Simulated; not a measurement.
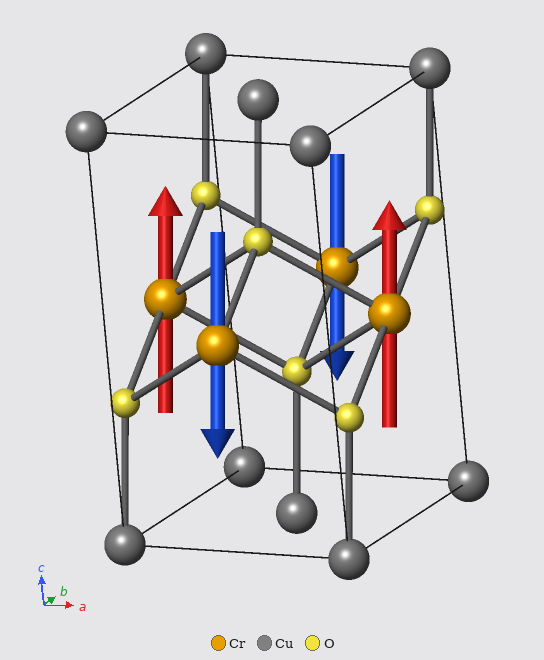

A ball-and-stick rendering, viewed slightly off an axis. Atoms at the boundary of the cell (the run's own, in a reduced setting) (the box) are drawn once for each face, edge or corner they touch. Arrows are the site magnetic moments above 0.25 μB (those induced on non-metal atoms are left out); longer means larger, and red and blue are up and down (without spin-orbit coupling the axis itself is arbitrary).

This is the state reached for CrCuO₂. All computed values are from the program, DFT PBE, scalar-relativistic, plane waves, PAW. Settings: a 420 eV plane-wave basis, k-points about 0.30 Å⁻¹ apart, Gaussian smearing of 0.05 eV, collinear spins.

> Name the magnetic order and give the moments.

Antiferromagnetic (within this cell). Site moments: 1 Cr +2.4 μB and 1 Cr −2.4 μB. The net spin moment of the whole cell is 0.0 μB.

The structure comes from a structure as deposited in the Crystallography Open Database. It was relaxed at fixed volume with DFT PBE, scalar-relativistic, plane waves, PAW.

Run time: the PBE fixed-volume relaxation behind this (8 atoms in its input) took 7.3 min on 4 threads of Arm Neoverse V2, with a peak memory of 2.6 GiB. Command: `dft run input.yaml --threads 4 --pin off --max-ram 7168MiB --backend cpu --events-out ev --progress --plain --runs-dir out`. The host was shared, and the program was a development build.
